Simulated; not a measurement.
MnNi₃: several calculations on one system

**1. Relaxation**

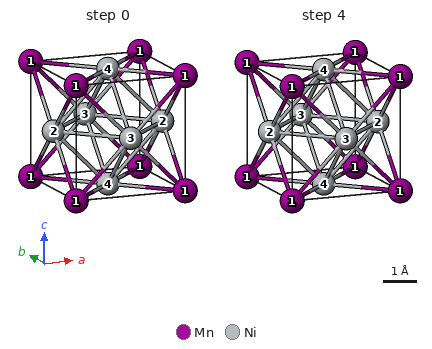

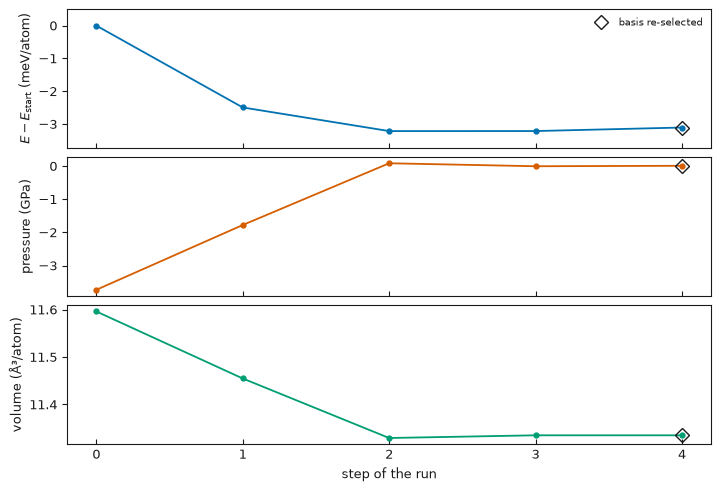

First and last geometry of a relaxation of a crystal of MnNi3 (set up in Pm-3m), with the history of the run. A ball-and-stick model of the cell of the calculation, seen slightly off an axis.

All numbers below come from DFT PBE, scalar-relativistic, plane waves, PAW.

Input file:
```yaml
crystal:
  lattice:
    - [3.593, 0.0, 0.0]
    - [0.0, 3.593, 0.0]
    - [0.0, 0.0, 3.593]
  atoms:
    - { symbol: Mn, position: [0.0, 0.0, 0.0], spin: 3.57 }
    - { symbol: Ni, position: [0.0, 0.5, 0.5], spin: 0.61 }
    - { symbol: Ni, position: [0.5, 0.0, 0.5], spin: 0.61 }
    - { symbol: Ni, position: [0.5, 0.5, 0.0], spin: 0.61 }
basis:
  ecutwfc: 420
kpoints:
  mp_grid: { grid: [12, 12, 12] }
hamiltonian:
  xc: pbe
scf:
  occupations: { method: gaussian, width: 0.1 }
output:
  forces: true
  stress: true
  eigenvalues: true
  populations: true
  write_density: true
  write_potential: true
  elf: true
  volumetric_format: npy
magnetization:
  spin_polarized: true
relax:
  adjacent_minimum: "off"
  f_tol: 0.005
  max_steps: 80
  cell: { stress_tol: 0.05 }
```

Launched with:
```bash
dft run input.yaml --threads 1 --pin off --max-ram 2560MiB --backend cpu --events-out ev --progress --plain --runs-dir out
```

**What do the curves and the structures tell?**

It converged. No atom moves by more than 0.005 Å relative to the cell. Cell: a = b = c 3.593 → 3.566 Å (−0.8 %). Volume −2.3 %. Near-neighbour distances that change, for instance: Ni2–Ni3 2.541 → 2.521 Å, Mn1–Ni2 2.541 → 2.521 Å. The space group stays Pm-3m (No. 221). The energy falls by 3.1 meV per atom in 3 accepted moves (4 points after the start). All forces vanish by symmetry, so only the cell relaxes. The pressure goes from −3.73 to 0.01 GPa. The SCF was repeated once at an unchanged geometry on a basis and grid sized afresh for the cell, which shifted the energy by 0.1 meV per atom at most. The run took about 110 core-seconds on a shared host.

| step | E − E(0), meV/atom | pressure, GPa | volume, Å³/atom | note |
| --- | --- | --- | --- | --- |
| 0 | 0.00 | -3.73 | 11.596 |  |
| 1 | -2.49 | -1.78 | 11.455 |  |
| 2 | -3.21 | 0.09 | 11.329 |  |
| 3 | -3.21 | 0.00 | 11.335 |  |
| 4 | -3.10 | 0.01 | 11.335 | same geometry, new basis |

**2. A change**

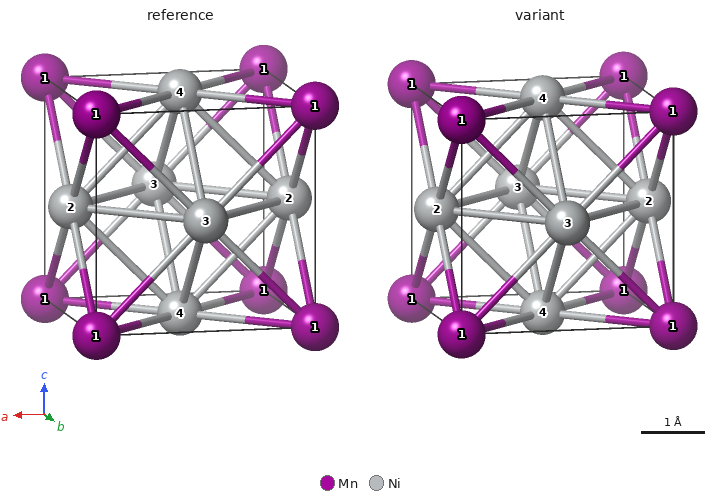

Left: crystalline MnNi3 (set up in Pm-3m). Right: the same structure after one change, at the same scale. A ball-and-stick model of the cell of the calculation, seen from a free direction.

Computed with DFT PBE, scalar-relativistic, plane waves, PAW. Settings: plane-wave cutoff 420 eV; k-point mesh 12 × 12 × 12; occupations gaussian; smearing width 0.1 eV; collinear spin.

**What was changed?**

All lengths are scaled by −3.1 % (volume −9.0 %), the atoms keeping their fractional coordinates. No relaxation follows.

**And its effect?**

It costs 60.9 meV per atom. Pressure: 0.0 GPa before, 20.9 GPa after. All forces vanish by symmetry. The absolute magnetisation per cell goes from 5.30 to 4.85 μB (net moment 4.86 and 4.48 μB). Near-neighbour distances before and after: Mn–Ni 2.521 → 2.443 Å, Ni–Ni 2.521 → 2.443 Å. The space group stays Pm-3m (No. 221).

**3. A change**

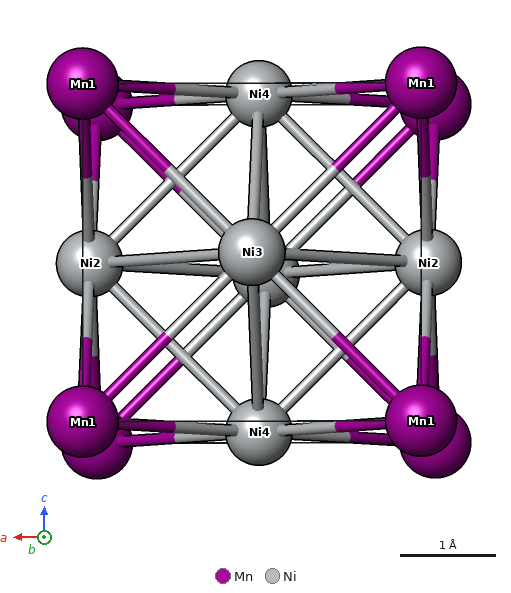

Reference structure: a crystal of MnNi3 (set up in Pm-3m). A ball-and-stick model of the cell of the calculation, seen from a free direction.

Method: DFT PBE, scalar-relativistic, plane waves, PAW. Settings: plane-wave cutoff 420 eV; k-point mesh 12 × 12 × 12; occupations gaussian; smearing width 0.1 eV; collinear spin.

Change: All lengths are scaled by +2.0 % (volume +6.0 %), the atoms keeping their fractional coordinates. No relaxation follows.

Input
```yaml
crystal:
  lattice:
    - [3.6357734399, 0.0, 0.0]
    - [0.0, 3.6357734399, 0.0]
    - [0.0, 0.0, 3.6357734399]
  atoms:
    - { symbol: Mn, position: [0.0, 0.0, 0.0], spin: 3.49 }
    - { symbol: Ni, position: [0.0, 0.5, 0.5], spin: 0.64 }
    - { symbol: Ni, position: [0.5, 0.0, 0.5], spin: 0.64 }
    - { symbol: Ni, position: [0.5, 0.5, 0.0], spin: 0.64 }
basis:
  ecutwfc: 420
kpoints:
  mp_grid: { grid: [12, 12, 12] }
hamiltonian:
  xc: pbe
scf:
  occupations: { method: gaussian, width: 0.1 }
output:
  forces: true
  stress: true
  eigenvalues: true
  populations: true
magnetization:
  spin_polarized: true
```

Run as
```bash
dft run input.yaml --threads 1 --pin off --max-ram 2560MiB --backend cpu --events-out ev --progress --plain --runs-dir out
```

What is the effect?

It costs 19.6 meV per atom. Pressure: 0.0 GPa before, −8.7 GPa after. All forces vanish by symmetry. The absolute magnetisation per cell goes from 5.30 to 5.57 μB (net moment 4.86 and 5.10 μB). Among the bonded contacts that change: Mn–Ni 2.521 → 2.571 Å, Ni–Ni 2.521 → 2.571 Å. The space group stays Pm-3m (No. 221).

The changed structure in the same view:

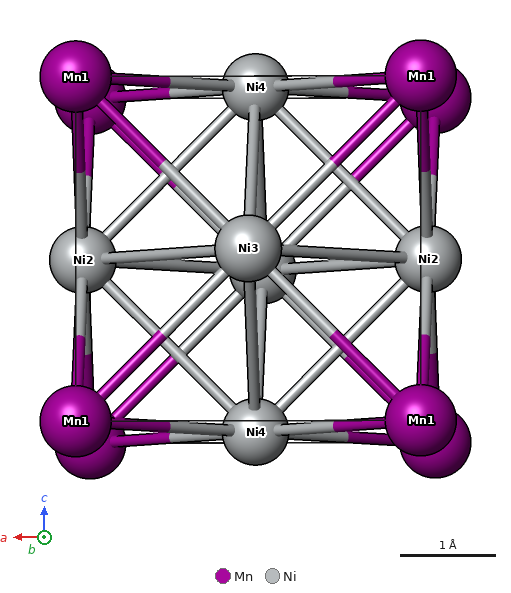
